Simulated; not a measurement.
## Two runs on TaN

System: TaN (P-62m, 6 atoms in the cell).
Method of run A: DFT r2SCAN, scalar-relativistic, plane waves, PAW, no spin polarisation.

The structure derives from an entry of the Crystallography Open Database. Text and figures count atoms from 1; the logs count them from 0 in places.

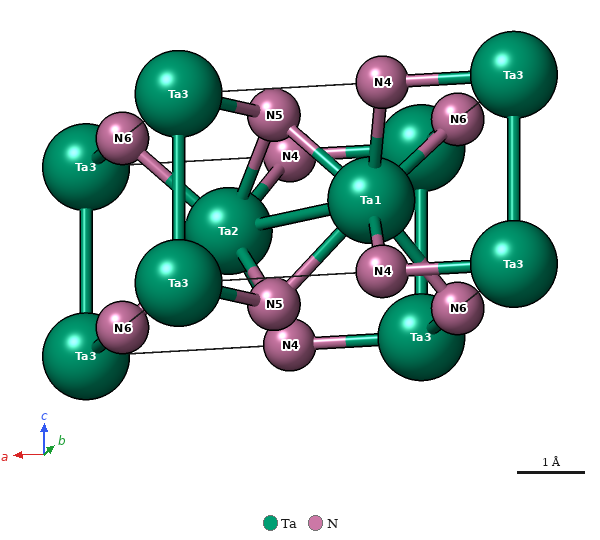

Fig. 1: The structure (ball-and-stick view of the cell of the calculation, seen at an oblique angle; atoms are numbered from 1 in the order of the input). An atom can appear more than once, as a periodic image.

### The input, run A
```yaml
crystal:
  lattice:
    - [5.1996298244, 0.0, 0.0]
    - [-2.5998149122, 4.5030115183, 0.0]
    - [0.0, 0.0, 2.9103592738]
  atoms:
    - { symbol: Ta, position: [0.3333333333, 0.6666666667, 0.5] }
    - { symbol: Ta, position: [0.6666666667, 0.3333333333, 0.5] }
    - { symbol: Ta, position: [0.0, 0.0, 0.0] }
    - { symbol: "N", position: [0.3924063645, 0.0, 0.0] }
    - { symbol: "N", position: [0.6075936355, 0.6075936355, 0.0] }
    - { symbol: "N", position: [0.0, 0.3924063645, 0.0] }
basis:
  ecutwfc: 500
kpoints:
  mp_grid: { grid: [12, 12, 18] }
hamiltonian:
  xc: r2scan
scf:
  occupations: { method: gaussian, width: 0.15 }
output:
  forces: true
  stress: true
  eigenvalues: true
  write_density: true
  write_potential: true
  elf: true
  volumetric_format: npy
```

Command:
```bash
dft run input.yaml --threads 1 --pin off --max-ram 2560MiB --backend cpu --events-out ev --progress --plain --runs-dir out
```

Hardware: 1 thread of Arm Neoverse V2, 24 GiB of memory available, shared host.

### Output, shortened to warnings, some set-up lines, iterations and results (run A)
```
Basis set: ecut = 500 eV, 1763 PW (Γ), exchange–correlation on 160×160×96 points (64 copies of the dense FFT grid, shifted against one another)
Symmetry: 12 space group operations
k-points: 190 of 2592 (time reversal used)
Initial density: superposition of atomic densities (neutral atoms: chi_scale 0, normalization atom), corrected by the library's trained network
[...]
SCF iter   1: F=—  HF=-30995.305884 eV  |F-HF|=—  |Δ(HF+E_count)|=         —  Δρ=1.22e-2  dr2=8.14e-2  dr2_τ=4.57e-1  ethr=1.77e-3  ⟨swp⟩=5.4  Hψ=25789  notcnv=0
SCF iter   2: F=—  HF=-30995.537357 eV  |F-HF|=—  |Δ(HF+E_count)|=   2.31e-1  Δρ=8.39e-3  dr2=3.16e-2  dr2_τ=2.09e-3  ethr=1.51e-4  ⟨swp⟩=2.0  Hψ=11484  notcnv=0  defer=246
SCF iter   3: F=—  HF=-30995.547447 eV  |F-HF|=—  |Δ(HF+E_count)|=   1.01e-2  Δρ=2.96e-3  dr2=6.18e-3  dr2_τ=1.00e-3  ethr=5.85e-5  ⟨swp⟩=2.0  Hψ=8858  notcnv=0  defer=246
SCF iter   4: F=—  HF=-30995.546360 eV  |F-HF|=—  |Δ(HF+E_count)|=   1.09e-3  Δρ=7.65e-4  dr2=3.10e-4  dr2_τ=8.35e-5  ethr=1.14e-5  ⟨swp⟩=2.0  Hψ=8836  notcnv=0  defer=246
SCF iter   5: F=—  HF=-30995.546529 eV  |F-HF|=—  |Δ(HF+E_count)|=   1.70e-4  Δρ=2.63e-4  dr2=4.23e-5  dr2_τ=9.01e-7  ethr=5.75e-7  ⟨swp⟩=2.0  Hψ=8850  notcnv=0  defer=246
SCF iter   6: F=—  HF=-30995.546563 eV  |F-HF|=—  |Δ(HF+E_count)|=   3.34e-5  Δρ=3.84e-5  dr2=1.10e-6  dr2_τ=6.37e-8  ethr=7.84e-8  ⟨swp⟩=2.0  Hψ=8610  notcnv=0  defer=246
SCF iter   7: F=-30995.546563 eV  HF=-30995.546563 eV  |F-HF|=1.53e-8  |Δ(HF+E_count)|=   4.41e-7  Δρ=7.54e-6  dr2=2.32e-8  dr2_τ=4.62e-9  ethr=1.85e-10  ⟨swp⟩=13.8  Hψ=49306 …
SCF 1 converged in 7 iterations: F = -30995.546563 eV  dr2 = 2.32e-8
SCF converged after 7 iterations
Free energy (F): -30995.546563 eV
Harris-Foulkes:  -30995.546563 eV  (|F-HF|=1.53e-8)
Internal energy: -30995.540156 eV  (E = F + TS)
E sigma→0 (E₀):  -30995.543360 eV
Entropy (-TS):   -0.006407 eV (-1.068 meV/atom)
Fermi energy:    19.736354 eV
--- Per-component energies (eV) ---
  E_band       = -268.055917
  E_kinetic    = 1503.067237
  E_local      = -2035.329688  (includes V_loc(G=0)·N_el)
  E_nonlocal   = 179.185563
  E_hartree    = 691.821185
  E_xc         = -796.278538
  E_vxc        = -924.092749  (∫ρ·V_xc dr)
  E_paw        = -25656.732250  (= ΣΔE_a)
  E_vpaw       = -422.045955  (= ΣTr[D̂ρ^β])
  E_aug_tail   = 0.000297  (compensation charges beyond the density's cutoff)
  E_vtau       = 47.515983  (kinetic-family band-sum trace: ∫τ·v_τ [+ j·A + Jᵃ·Aᵃ] dr)
  E_ewald      = -4878.916428
  E_core_change = -2.357535  (= ΣΔE_core)
  E_smearing   = -0.006407  (= −TS)
  E_closure    = 0.000000  (closes the sum)
  Σ components = -30995.546563   (vs F -30995.546563, Δ=0.00e0)
--- Forces (eV/Å), atoms counted from 1 ---
  atom   1  Ta     0.00000000    -0.00000000     0.00000000
  atom   2  Ta     0.00000000    -0.00000000     0.00000000
  atom   3  Ta    -0.00000000    -0.00000000    -0.00000000
  atom   4  N     -0.00593727    -0.00000000     0.00000000
  atom   5  N      0.00296864     0.00514183     0.00000000
  atom   6  N      0.00296864    -0.00514183     0.00000000
  max |Σ_I F_I| component: 2.38e-16 eV/Å
--- Stress (GPa, compression-positive) ---
        0.105010       0.000000      -0.000000
        0.000000       0.105010       0.000000
       -0.000000       0.000000      -0.178000
  P = ⅓ Tr σ = 0.0107 GPa (0.107 kbar)
```

The input of run B differs as follows (lines with − go, lines with + come):
```diff
-  mp_grid: { grid: [12, 12, 18] }
+  mp_grid: { grid: [12, 12, 16] }
```

Predict how the results change.

The free energy of run B is 0.34 meV per atom lower, which measures how much it depends on this numerical setting. The number of SCF iterations is the same. The irreducible k-points go from 190 to 171.

### Output, shortened to warnings, some set-up lines, iterations and results (run B)
```
Basis set: ecut = 500 eV, 1763 PW (Γ), exchange–correlation on 160×160×96 points (64 copies of the dense FFT grid, shifted against one another)
Symmetry: 12 space group operations
k-points: 171 of 2304 (time reversal used)
Initial density: superposition of atomic densities (neutral atoms: chi_scale 0, normalization atom), corrected by the library's trained network
[...]
SCF iter   1: F=—  HF=-30995.307928 eV  |F-HF|=—  |Δ(HF+E_count)|=         —  Δρ=1.22e-2  dr2=8.18e-2  dr2_τ=4.57e-1  ethr=1.77e-3  ⟨swp⟩=5.4  Hψ=23198  notcnv=0
SCF iter   2: F=—  HF=-30995.539363 eV  |F-HF|=—  |Δ(HF+E_count)|=   2.31e-1  Δρ=8.39e-3  dr2=3.16e-2  dr2_τ=2.10e-3  ethr=1.51e-4  ⟨swp⟩=2.0  Hψ=10341  notcnv=0  defer=216
SCF iter   3: F=—  HF=-30995.549440 eV  |F-HF|=—  |Δ(HF+E_count)|=   1.01e-2  Δρ=2.93e-3  dr2=6.09e-3  dr2_τ=9.94e-4  ethr=5.86e-5  ⟨swp⟩=2.0  Hψ=7975  notcnv=0  defer=216
SCF iter   4: F=—  HF=-30995.548381 eV  |F-HF|=—  |Δ(HF+E_count)|=   1.06e-3  Δρ=7.67e-4  dr2=3.13e-4  dr2_τ=8.38e-5  ethr=1.13e-5  ⟨swp⟩=2.0  Hψ=7956  notcnv=0  defer=216
SCF iter   5: F=—  HF=-30995.548548 eV  |F-HF|=—  |Δ(HF+E_count)|=   1.67e-4  Δρ=2.64e-4  dr2=4.26e-5  dr2_τ=9.00e-7  ethr=5.80e-7  ⟨swp⟩=2.0  Hψ=7967  notcnv=0  defer=216
SCF iter   6: F=—  HF=-30995.548584 eV  |F-HF|=—  |Δ(HF+E_count)|=   3.55e-5  Δρ=3.87e-5  dr2=1.14e-6  dr2_τ=6.45e-8  ethr=7.89e-8  ⟨swp⟩=2.0  Hψ=7735  notcnv=0  defer=216
SCF iter   7: F=-30995.548584 eV  HF=-30995.548584 eV  |F-HF|=1.49e-8  |Δ(HF+E_count)|=   4.28e-7  Δρ=7.66e-6  dr2=2.42e-8  dr2_τ=4.76e-9  ethr=1.85e-10  ⟨swp⟩=13.8  Hψ=44364 …
SCF 1 converged in 7 iterations: F = -30995.548584 eV  dr2 = 2.42e-8
SCF converged after 7 iterations
Free energy (F): -30995.548584 eV
Harris-Foulkes:  -30995.548584 eV  (|F-HF|=1.49e-8)
Internal energy: -30995.543427 eV  (E = F + TS)
E sigma→0 (E₀):  -30995.546005 eV
Entropy (-TS):   -0.005157 eV (-0.860 meV/atom)
Fermi energy:    19.757861 eV
--- Per-component energies (eV) ---
  E_band       = -268.071699
  E_kinetic    = 1503.060958
  E_local      = -2035.314541  (includes V_loc(G=0)·N_el)
  E_nonlocal   = 179.184395
  E_hartree    = 691.808513
  E_xc         = -796.277100
  E_vxc        = -924.089901  (∫ρ·V_xc dr)
  E_paw        = -25656.731987  (= ΣΔE_a)
  E_vpaw       = -422.046279  (= ΣTr[D̂ρ^β])
  E_aug_tail   = 0.000297  (compensation charges beyond the density's cutoff)
  E_vtau       = 47.515325  (kinetic-family band-sum trace: ∫τ·v_τ [+ j·A + Jᵃ·Aᵃ] dr)
  E_ewald      = -4878.916428
  E_core_change = -2.357535  (= ΣΔE_core)
  E_smearing   = -0.005157  (= −TS)
  E_closure    = -0.000000  (closes the sum)
  Σ components = -30995.548584   (vs F -30995.548584, Δ=0.00e0)
--- Forces (eV/Å), atoms counted from 1 ---
  atom   1  Ta     0.00000000     0.00000000     0.00000000
  atom   2  Ta     0.00000000     0.00000000     0.00000000
  atom   3  Ta    -0.00000000     0.00000000    -0.00000000
  atom   4  N     -0.00687037    -0.00000000     0.00000000
  atom   5  N      0.00343518     0.00594991     0.00000000
  atom   6  N      0.00343518    -0.00594991     0.00000000
  max |Σ_I F_I| component: 1.32e-16 eV/Å
--- Stress (GPa, compression-positive) ---
        0.093791       0.000000      -0.000000
        0.000000       0.093791       0.000000
       -0.000000       0.000000      -0.206518
  P = ⅓ Tr σ = -0.0063 GPa (-0.063 kbar)
```

### The two runs side by side

```tsv
quantity	run A	run B
outcome	converged	converged
free energy per atom (eV)	−5165.9244	−5165.9248
energy per atom, smearing taken to zero (eV)	−5165.9239	−5165.9243
gap on the mesh (eV)	0.00	0.00
pressure (GPa)	0.01	−0.01
largest force (eV/Å)	0.006	0.007
SCF iterations	7	7
irreducible k-points	190	171
plane waves at Γ	1763	1763
wall time (shared host)	96 s	88 s
```

For both runs: Spin–orbit coupling is left out, which matters for Ta.
